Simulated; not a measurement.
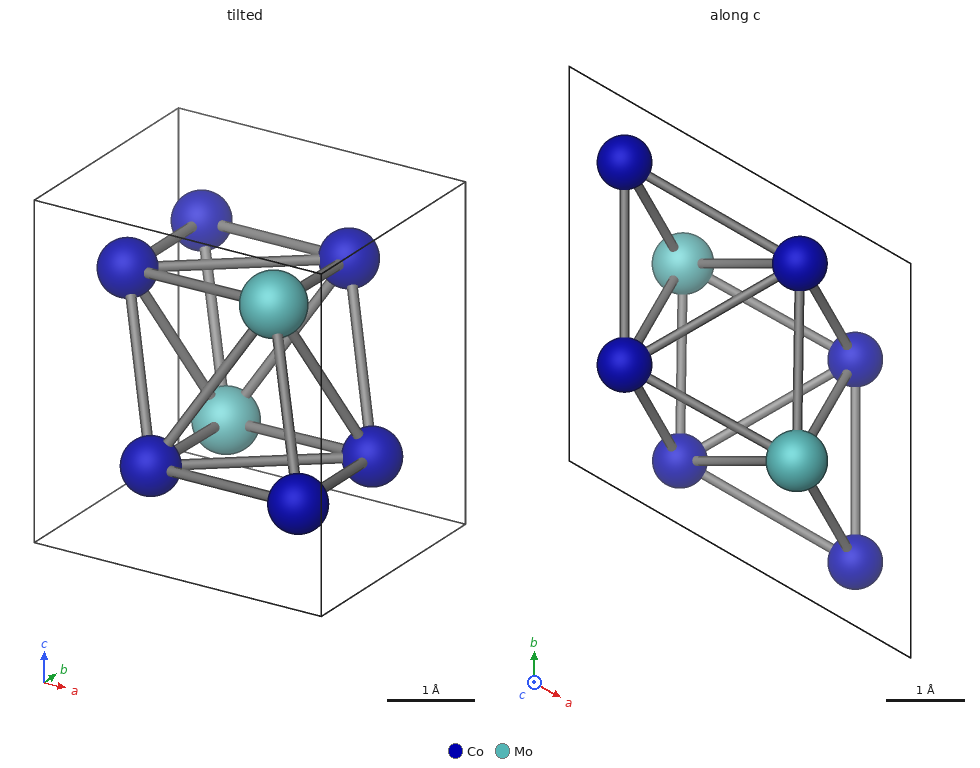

The image is a ball-and-stick drawing of a crystal, viewed slightly off an axis and along the c axis. The frame is the conventional unit cell; atoms at its boundary are shown with their periodic copies. Cell: a = 5.10 Å, b = 5.10 Å, c = 4.08 Å, α = 90.00°, β = 90.00°, γ = 120.00°.

The model was built from a structure as deposited in the Crystallography Open Database. Earlier steps of the study, as a rule a relaxation of our own, may have changed the cell and positions, so they can lie some per cent off the listed ones. It was run through an electronic-structure code as a DFT input.

### Notes on the structure:

The material is Co3Mo. Space group P6_3/mmc (No. 194), lattice primitive hexagonal. Cell content 6 Co, 2 Mo; Z = 2. Each Co atom is coordinated by eight Co and four Mo in an anticuboctahedral arrangement (about 2.5 to 2.6 Å to Co, 2.5 Å to Mo). The Mo atoms are each bonded to twelve Co in an anticuboctahedral arrangement at about 2.5 Å. The bonds build a three-dimensional framework.

All computed values are from DFT PBE, scalar-relativistic, plane waves, PAW. Settings: E_cut = 420 eV, a 12×12×10 k-point grid, Gaussian smearing of 0.1 eV, collinear spins.

### Which atoms carry magnetic moments in this run, and how do they order?

The state reached has parallel main moments. Sizes: Co 0.4 μB; net moment 1.9 μB in the run's cell of 8 atoms.

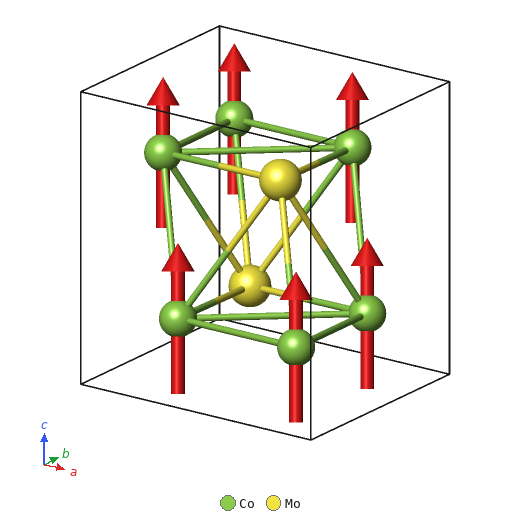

Site moments above 0.25 μB as arrows, small induced ones on non-metal atoms left out (red along the largest or up, blue against, purple across). The run's cell of 8 atoms is drawn.

### How large a gap does the method give, if there is one?

No gap: in this calculation bands cross the Fermi level.

### Give the Bader charge of each element.

Co -0.22 e; Mo +0.66 e.

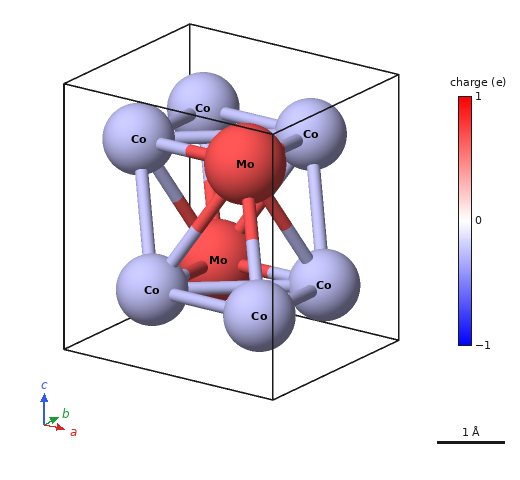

The atoms coloured by those charges. The run's cell of 8 atoms is drawn.

### Does this geometry sit at a stationary point of the energy?

Yes. All forces vanish to within 0.01 eV/Å. The pressure is 0.0 GPa, close to zero.

A run of the calculation behind this (8 atoms in its input, 3 SCF iterations) needed 12 min on one thread of Intel Xeon at 2.5 GHz (Skylake/Cascade Lake), with a peak memory of 1.4 GiB. Launch command: `dft run input.yaml --threads 1 --pin off --max-ram 2560MiB --backend cpu --events-out ev --progress --plain --runs-dir out`. The host was shared, so the time is rough. The program was a development build.
